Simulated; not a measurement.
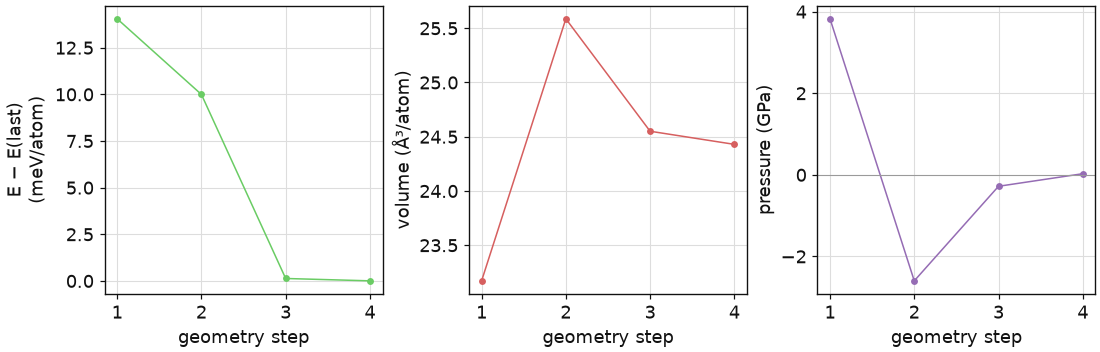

History of a geometry optimisation. SnAs (Fm-3m, 2 atoms in the cell); the program, DFT PBE, scalar-relativistic, plane waves, PAW; cutoff 420 eV, 12×12×12 k-mesh, Gaussian smearing of 0.1 eV. Atoms and cell relax. A closing SCF on a freshly chosen basis isn't drawn.

The optimisation met its thresholds at geometry 4, counting the start as the first. The energy fell by about 14 meV/atom from the first step to the last. All forces vanish by symmetry, so only the cell moves. The volume grows from 23.2 to 24.4 Å³ per atom (+5 %), overshooting to 25.6 at step 2, as the pressure goes from 3.8 GPa to about 0 GPa.

The PBE cell relaxation behind this (2 atoms in its input) took 8.1 s on 2 threads of Intel Xeon Platinum 8375C (Ice Lake), with a peak memory of 0.42 GiB. The host was shared with other jobs. The program was a development build.
